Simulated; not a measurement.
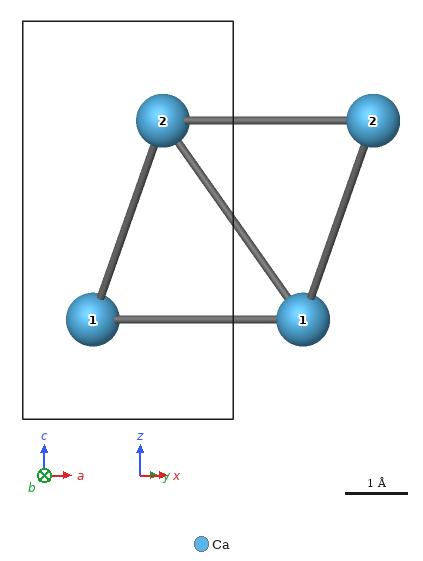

Energy scan for solid Ca (P6_3/mmc), in which the ratio of the cell's length along z to its lengths across, counted as 1 for the reference, is changed at fixed volume (a c/a path), with the atoms kept at their fractional coordinates. x, y and z are the Cartesian axes of the input. The picture shows the reference cell. The picture is a ball-and-stick view of the cell of the calculation, repeated 2 × 2 × 1 with one cell outlined, seen along the b axis.

Computed with DFT LDA, scalar-relativistic, plane waves, PAW. (plane-wave cutoff 420 eV; k-point mesh 15 × 15 × 8; occupations gaussian; smearing width 0.15 eV; no spin polarisation). Energies (free energies at the smearing named) are counted from the cell as listed in its source, which wasn't relaxed.

```xyz
2
Lattice="3.9800 0.0000 0.0000 -1.9900 3.4468 0.0000 0.0000 0.0000 6.5200" Properties=species:S:1:pos:R:3 pbc="T T T"
Ca    0.0000    2.2979    1.6300
Ca    1.9900    1.1489    4.8900
```

### Predict the energy profile (the relative ratio: 0.85, 0.92, 0.96, 1.00, 1.10, 1.20).

| axial ratio over its reference value | E − E(ref) (meV/atom) |
| --- | --- |
| 0.85 | 50.5 |
| 0.92 | 14.4 |
| 0.96 | 3.9 |
| 1.00 | 0.0 |
| 1.10 | 20.5 |
| 1.20 | 80.6 |

Of the computed points the lowest is at the relative ratio 1.00, 0.0 meV/atom. The end points stand at 50.5 meV/atom (0.85) and 80.6 meV/atom (1.20). The unrelaxed reference is under a pressure of −2.3 GPa. The distortion keeps the space group P6_3/mmc. At the relative ratio 1.20 the cell of the drawing goes a 3.980 → 3.745 Å, b 3.980 → 3.745 Å, c 6.520 → 7.363 Å.

As a plot:

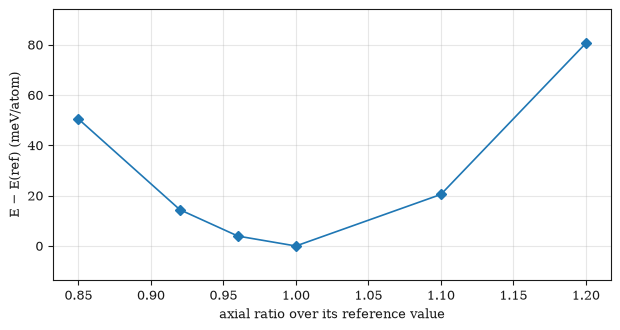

Time and hardware: 6 of the runs behind this (LDA single point; inputs of 2 atoms) took 5.5 to 8.6 s of wall time each (median 7.2 s), on one thread (processor not recorded). Launch command: `dft run input.yaml --threads 1 --pin off --max-ram 1228MiB --backend cpu --events-out ev --progress --plain --runs-dir out`. The program was a development build.
